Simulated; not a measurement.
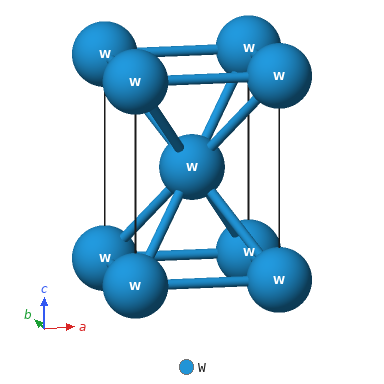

System: W, space group Fm-3m (No. 225). The picture shows the cell.

The given structure:
```yaml
crystal:
  lattice:
    - [0.00000, -2.03000, -2.03000]
    - [0.00000, 2.03000, -2.03000]
    - [4.06000, 0.00000, 0.00000]
  atoms:
    - { symbol: W, position: [0.50000, 0.50000, 0.50000] }
    - { symbol: W, position: [0.00000, 0.00000, 0.00000] }
```

Displacement pattern for amplitude 1 (x, y, z for each atom, in the order of the cell):
```csv
atom,x,y,z
W1,1.00,0.00,0.00
W2,-1.00,0.00,0.00
```

How it was computed, with an electronic-structure code: a normal mode of the cell frozen into a crystal at growing amplitude, by plane-wave density functional theory with PAW datasets, free energies less that of the undisturbed cell; scalar-relativistic. Level: PBEsol, no spin polarisation.

- wave cutoff: 420 eV
- k mesh: 16×16×12
- occupations: Gaussian
- smearing width: 0.15 eV
- k shift: (0, 0, 0) (mesh steps)
- start: as given

The points at mode amplitude −0.15, −0.05, 0.1 and 0.2 follow from computed ones by symmetry.

Describe the result: the energy change against mode amplitude. The mode amplitude takes the values −0.200, −0.150, −0.100, −0.050, 0.000, 0.025, 0.050, 0.075, 0.100, 0.125, 0.150, 0.175, 0.200 Å.

The energy rises on both sides of the starting structure, which is therefore a minimum along this path. The energy change is 793.8 meV/cell at mode amplitude −0.200 Å and 793.8 meV/cell at 0.200 Å; the lowest computed point is at mode amplitude 0.000 Å (0.0 meV/cell), in a single well. The harmonic force constant k (E = k x²/2 near the start) is 53.6 eV/Å². The phonon wavenumber is 198 cm⁻¹.

| mode amplitude, largest move (Å) | energy change (meV/cell) |
| --- | --- |
| −0.200 | 793.8 |
| −0.150 | 483.1 |
| −0.100 | 239.0 |
| −0.050 | 64.0 |
| 0.000 | 0.0 |
| 0.025 | 16.3 |
| 0.050 | 64.0 |
| 0.075 | 140.1 |
| 0.100 | 239.0 |
| 0.125 | 354.2 |
| 0.150 | 483.1 |
| 0.175 | 629.1 |
| 0.200 | 793.8 |

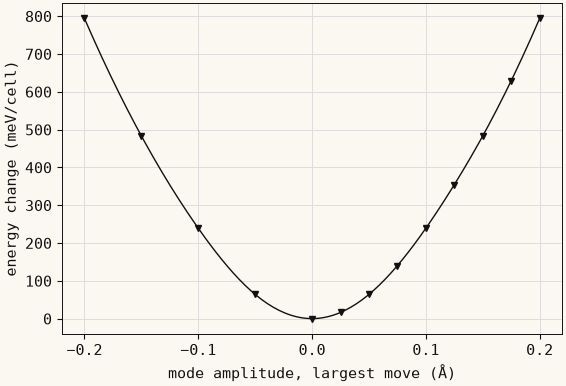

Caveats: reference crystal is not relaxed.

Run times: 9 of the runs behind this (PBEsol single point; inputs of 2 atoms) took 3.4 to 4.8 s of wall time each (median 3.7 s), on 2 threads of Arm Neoverse V2. Launch command: `dft run input.yaml --threads 2 --pin off --max-ram 5120MiB --backend cpu --events-out ev --progress --plain --runs-dir out`. The hosts were shared with other jobs. The program was a development build.
